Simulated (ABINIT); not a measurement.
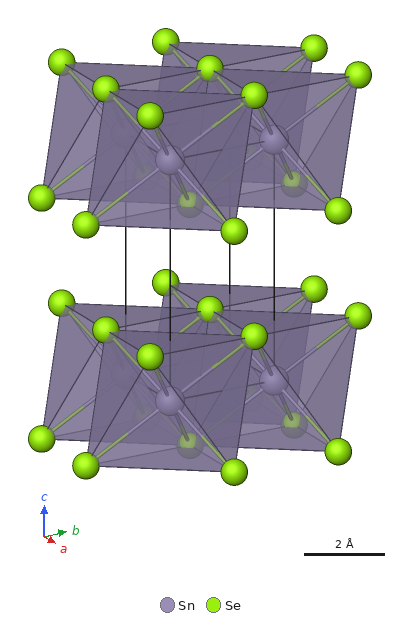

The input geometry (polyhedral view of the cell of the calculation, seen slightly off an axis; polyhedra are completed across the faces of the cell).

G0W0 calculation, with input and output: SnSe₂ (part 1 of 3)

System: SnSe₂ (P-3m1, 3 atoms in the cell).
Method: Kohn-Sham DFT of a periodic cell, LDA, PseudoDojo NC SR LDA v0.4.1 standard, G0W0, no spin polarisation (ABINIT 10.8.3).

The structure derives from an entry of the Crystallography Open Database.

### The program's output
```
.Version 10.8.3 of ABINIT
 DATASET    1 : space group P-3 m 1 (#164); Bravais hP (primitive hexag.)
================================================================================
 Values of the parameters that define the memory need for DATASET  1.
     intxc =       0    ionmov =       0      iscf =       7    lmnmax =       6
     lnmax =       6     mgfft =      72  mpssoang =       3    mqgrid =    3302
     natom =       3  nloc_mem =       1    nspden =       1   nspinor =       1
    nsppol =       1      nsym =      12    n1xccc =    2501    ntypat =       2
    occopt =       1   xclevel =       1
       mpw =        6339          nfft =      145800          nkpt =           6
================================================================================
================================================================================

 DATASET    2 : space group P-3 m 1 (#164); Bravais hP (primitive hexag.)
================================================================================
 Values of the parameters that define the memory need for DATASET  2.
     intxc =       0    ionmov =       0      iscf =      -2    lmnmax =       6
     lnmax =       6     mgfft =      72  mpssoang =       3    mqgrid =    3302
     natom =       3  nloc_mem =       1    nspden =       1   nspinor =       1
    nsppol =       1      nsym =      12    n1xccc =    2501    ntypat =       2
    occopt =       1   xclevel =       1
       mpw =        6339          nfft =      145800          nkpt =           6
================================================================================
================================================================================

 DATASET    3 : space group P-3 m 1 (#164); Bravais hP (primitive hexag.)
================================================================================
 Values of the parameters that define the memory need for DATASET  3.
     intxc =       0    ionmov =       0      iscf =       7    lmnmax =       6
     lnmax =       6     mgfft =      54  mpssoang =       3    mqgrid =    3001
     natom =       3  nloc_mem =       1    nspden =       1   nspinor =       1
    nsppol =       1      nsym =      12    n1xccc =    2501    ntypat =       2
    occopt =       1   xclevel =       1
       mpw =        2946          nfft =       55296          nkpt =           6
================================================================================
================================================================================

 DATASET    4 : space group P-3 m 1 (#164); Bravais hP (primitive hexag.)
================================================================================
 Values of the parameters that define the memory need for DATASET  4.
     intxc =       0    ionmov =       0      iscf =       7    lmnmax =       6
     lnmax =       6     mgfft =      72  mpssoang =       3    mqgrid =    3302
     natom =       3  nloc_mem =       1    nspden =       1   nspinor =       1
    nsppol =       1      nsym =      12    n1xccc =    2501    ntypat =       2
    occopt =       1   xclevel =       1
       mpw =        6339          nfft =      145800          nkpt =           6
================================================================================
================================================================================

--------------------------------------------------------------------------------
------------- Echo of variables that govern the present computation ------------
--------------------------------------------------------------------------------
 -outvars: echo values of preprocessed input variables --------
            acell      7.2017462658E+00  7.2017462658E+00  1.1595359509E+01 Bohr
              amu      1.18710000E+02  7.89600000E+01
           diemac      6.00000000E+00
             ecut1     4.00000000E+01 Hartree
             ecut2     4.00000000E+01 Hartree
             ecut3     2.40000000E+01 Hartree
             ecut4     4.00000000E+01 Hartree
          ecuteps1     0.00000000E+00 Hartree
          ecuteps2     0.00000000E+00 Hartree
          ecuteps3     5.20000000E+00 Hartree
          ecuteps4     5.20000000E+00 Hartree
         ecutsigx1     0.00000000E+00 Hartree
         ecutsigx2     0.00000000E+00 Hartree
         ecutsigx3     0.00000000E+00 Hartree
         ecutsigx4     4.00000000E+01 Hartree
          ecutwfn1     0.00000000E+00 Hartree
          ecutwfn2     0.00000000E+00 Hartree
          ecutwfn3     2.40000000E+01 Hartree
          ecutwfn4     4.00000000E+01 Hartree
           getden1          0
           getden2          1
           getden3          0
           getden4          0
           getscr1          0
           getscr2          0
           getscr3          0
           getscr4          3
           getwfk1          0
           getwfk2          0
           getwfk3          2
           getwfk4          2
           gwcomp1          0
           gwcomp2          0
           gwcomp3          1
           gwcomp4          1
       gw_qprange1          0
       gw_qprange2          0
       gw_qprange3          0
       gw_qprange4          2
             iscf1          7
             iscf2         -2
             iscf3          7
             iscf4          7
              ixc           7
           jdtset        1    2    3    4
         kptrlatt        3    0    0      0    3    0      0    0    2
          kptrlen      2.16052388E+01
            natom           3
            nband1         23
            nband2        225
            nband3        205
            nband4        205
           nbdbuf1          0
           nbdbuf2         20
           nbdbuf3          0
           nbdbuf4          0
           ndtset           4
            ngfft1         45      45      72
            ngfft2         45      45      72
            ngfft3         32      32      54
            ngfft4         45      45      72
             nkpt           6
           npweps1          0
           npweps2          0
           npweps3        311
           npweps4        311
          npwsigx1          0
          npwsigx2          0
          npwsigx3          0
          npwsigx4       6339
            nstep1         80
            nstep2        120
            nstep3         80
            nstep4         80
             nsym          12
           ntypat           2
        optdriver1          0
        optdriver2          0
        optdriver3          3
        optdriver4          4
           prtden1          1
           prtden2          0
           prtden3          1
           prtden4          1
        prtebands           0
           prteig           0
            prtwf1          0
            prtwf2          1
            prtwf3          1
            prtwf4          1
            rprim      1.0000000000E+00  0.0000000000E+00  0.0000000000E+00
                      -5.0000000000E-01  8.6602540380E-01  0.0000000000E+00
                       0.0000000000E+00  0.0000000000E+00  1.0000000000E+00
          spgroup         164
           tolvrs1     1.00000000E-12
           tolvrs2     0.00000000E+00
           tolvrs3     0.00000000E+00
           tolvrs4     0.00000000E+00
           tolwfr1     0.00000000E+00
           tolwfr2     1.00000000E-12
           tolwfr3     0.00000000E+00
           tolwfr4     0.00000000E+00
            typat      1  2  2
           xangst      0.0000000000E+00  0.0000000000E+00  0.0000000000E+00
                       1.9055000000E+00  1.1001409380E+00  4.6081360000E+00
                       3.2115214972E-16  2.2002818759E+00  1.5278640000E+00
            xcart      0.0000000000E+00  0.0000000000E+00  0.0000000000E+00
                       3.6008731329E+00  2.0789650726E+00  8.7081149909E+00
                       6.0688960772E-16  4.1579301453E+00  2.8872445176E+00
             xred      0.0000000000E+00  0.0000000000E+00  0.0000000000E+00
                       6.6666666667E-01  3.3333333333E-01  7.5100000000E-01
                       3.3333333333E-01  6.6666666667E-01  2.4900000000E-01
            znucl       50.00000   34.00000

================================================================================

 chkinp: Checking input parameters for consistency, jdtset=   1.

 chkinp: Checking input parameters for consistency, jdtset=   2.

 chkinp: Checking input parameters for consistency, jdtset=   3.

 chkinp: Checking input parameters for consistency, jdtset=   4.

================================================================================
== DATASET  1 ==================================================================

--- !DatasetInfo
iteration_state: {dtset: 1, }
dimensions: {natom: 3, nkpt: 6, mband: 23, nsppol: 1, nspinor: 1, nspden: 1, mpw: 6339, }
cutoff_energies: {ecut:  40.0, pawecutdg:  -1.0, }
electrons: {nelect:   4.60000000E+01, charge:   0.00000000E+00, occopt:   1.00000000E+00, tsmear:   1.00000000E-02, }
meta: {optdriver: 0, ionmov: 0, optcell: 0, iscf: 7, paral_kgb: 0, }
...

 Exchange-correlation functional for the present dataset will be:
  LDA: Perdew-Wang 92 LSD fit to Ceperley-Alder data - ixc=7
  J.P.Perdew and Y.Wang, PRB 45, 13244 (1992)

 Real(R)+Recip(G) space primitive vectors, cartesian coordinates (Bohr,Bohr^-1):
 R(1)=  7.2017463  0.0000000  0.0000000  G(1)=  0.1388552  0.0801681  0.0000000
 R(2)= -3.6008731  6.2368952  0.0000000  G(2)=  0.0000000  0.1603362  0.0000000
 R(3)=  0.0000000  0.0000000 11.5953595  G(3)=  0.0000000  0.0000000  0.0862414
 Unit cell volume ucvol=  5.2082339E+02 bohr^3
 Angles (23,13,12)=  9.00000000E+01  9.00000000E+01  1.20000000E+02 degrees

 getcut: wavevector=  0.0000  0.0000  0.0000  ngfft=  45  45  72
         ecut(hartree)=     40.000   => boxcut(ratio)=   2.14595

--- Pseudopotential description ------------------------------------------------
- pspini: atom type   1  psp file is ./Sn.upf
  50.00000  14.00000  180309                  znucl, zion, pspdat
12 -1012 2 -1 1608                            pspcod,pspxc,lmax,lloc,mmax
     nproj     2     2     2

- pspini: atom type   2  psp file is ./Se.upf
  34.00000  16.00000  180309                  znucl, zion, pspdat
12 -1012 2 -1 1198                            pspcod,pspxc,lmax,lloc,mmax
     nproj     2     2     2

   4.10480650E+03                                ecore*ucvol(ha*bohr**3)
--------------------------------------------------------------------------------

================================================================================

--- !BeginCycle
iteration_state: {dtset: 1, }
solver: {iscf: 7, nstep: 80, nline: 4, wfoptalg: 0, }
tolerances: {tolvrs: 1.00E-12, }
...

     iter   Etot(hartree)      deltaE(h)  residm     vres2
 ETOT  1  -315.31380447641    -3.153E+02 1.150E+00 1.224E+03
 ETOT  2  -320.78314387969    -5.469E+00 2.561E-02 1.286E+03
 ETOT  3  -320.93217834369    -1.490E-01 6.503E-03 2.640E+02
 ETOT  4  -320.95393303273    -2.175E-02 7.481E-04 5.834E+01
 ETOT  5  -320.96005924293    -6.126E-03 9.342E-05 1.310E+00
 ETOT  6  -320.96016591723    -1.067E-04 2.631E-05 1.674E-01
 ETOT  7  -320.96018991141    -2.399E-05 2.163E-06 1.575E-02
 ETOT  8  -320.96019297983    -3.068E-06 2.752E-06 2.317E-03
 ETOT  9  -320.96019342867    -4.488E-07 1.114E-07 4.677E-05
 ETOT 10  -320.96019347007    -4.140E-08 1.680E-07 1.172E-06
 ETOT 11  -320.96019347733    -7.256E-09 6.170E-09 6.455E-08
 ETOT 12  -320.96019347886    -1.536E-09 1.007E-08 4.018E-09
 ETOT 13  -320.96019347923    -3.614E-10 3.665E-10 1.784E-09
 ETOT 14  -320.96019347931    -8.163E-11 6.131E-10 1.185E-10
 ETOT 15  -320.96019347932    -1.364E-11 2.202E-11 6.684E-11
 ETOT 16  -320.96019347934    -1.444E-11 3.755E-11 9.994E-12
 ETOT 17  -320.96019347934    -2.558E-12 1.336E-12 5.791E-12
 ETOT 18  -320.96019347933     1.256E-11 2.300E-12 6.977E-13

 At SCF step   18       vres2   =  6.98E-13 < tolvrs=  1.00E-12 =>converged.

 Cartesian components of stress tensor (hartree/bohr^3)
  sigma(1 1)= -1.01225834E-04  sigma(3 2)=  0.00000000E+00
  sigma(2 2)= -1.01225835E-04  sigma(3 1)=  0.00000000E+00
  sigma(3 3)= -4.15630124E-06  sigma(2 1)=  0.00000000E+00

--- !ResultsGS
iteration_state: {dtset: 1, }
comment   : Summary of ground state results
lattice_vectors:
- [  7.2017463,   0.0000000,   0.0000000, ]
- [ -3.6008731,   6.2368952,   0.0000000, ]
- [  0.0000000,   0.0000000,  11.5953595, ]
lattice_lengths: [   7.20175,    7.20175,   11.59536, ]
lattice_angles: [ 90.000,  90.000, 120.000, ] # degrees, (23, 13, 12)
lattice_volume:   5.2082339E+02
convergence: {deltae:  1.256E-11, res2:  6.977E-13, residm:  2.300E-12, diffor: null, }
etotal    :  -3.20960193E+02
entropy   :   0.00000000E+00
fermie    :   1.35302682E-01
cartesian_stress_tensor: # hartree/bohr^3
- [ -1.01225834E-04,   0.00000000E+00,   0.00000000E+00, ]
- [  0.00000000E+00,  -1.01225835E-04,   0.00000000E+00, ]
- [  0.00000000E+00,   0.00000000E+00,  -4.15630124E-06, ]
pressure_GPa:   2.0262E+00
xred      :
- [  0.0000E+00,   0.0000E+00,   0.0000E+00, Sn]
- [  6.6667E-01,   3.3333E-01,   7.5100E-01, Se]
- [  3.3333E-01,   6.6667E-01,   2.4900E-01, Se]
cartesian_forces: # hartree/bohr
- [  1.99406838E-28,   3.45382775E-28,  -0.00000000E+00, ]
- [ -3.98813676E-28,  -1.03614833E-27,  -7.49899745E-03, ]
- [  1.99406838E-28,   6.90765550E-28,   7.49899745E-03, ]
force_length_stats: {min:   3.98813676E-28, max:   7.49899745E-03, mean:   4.99933163E-03, }
...

 Integrated electronic density in atomic spheres:
 ------------------------------------------------
 Atom  Sphere_radius  Integrated_density
    1        2.00000         10.50365950
    2        2.00000         13.24817392
    3        2.00000         13.24817392
================================================================================

 ----iterations are completed or convergence reached----

 Mean square residual over all n,k,spin=   17.090E-15; max=  23.002E-13
 reduced coordinates (array xred) for    3 atoms
       0.000000000000      0.000000000000      0.000000000000
       0.666666666667      0.333333333333      0.751000000000
       0.333333333333      0.666666666667      0.249000000000
 rms dE/dt=  4.0990E-02; max dE/dt=  8.6954E-02; dE/dt below (all hartree)
    1       0.000000000000      0.000000000000      0.000000000000
    2       0.000000000000      0.000000000000      0.086953571395
    3       0.000000000000     -0.000000000000     -0.086953571395

 cartesian coordinates (angstrom) at end:
    1      0.00000000000000     0.00000000000000     0.00000000000000
    2      1.90550000000000     1.10014093796060     4.60813600000000
    3      0.00000000000000     2.20028187592120     1.52786400000000
```

The command was `mpirun --bind-to none -np 4 abinit run.abi > log 2>&1`.
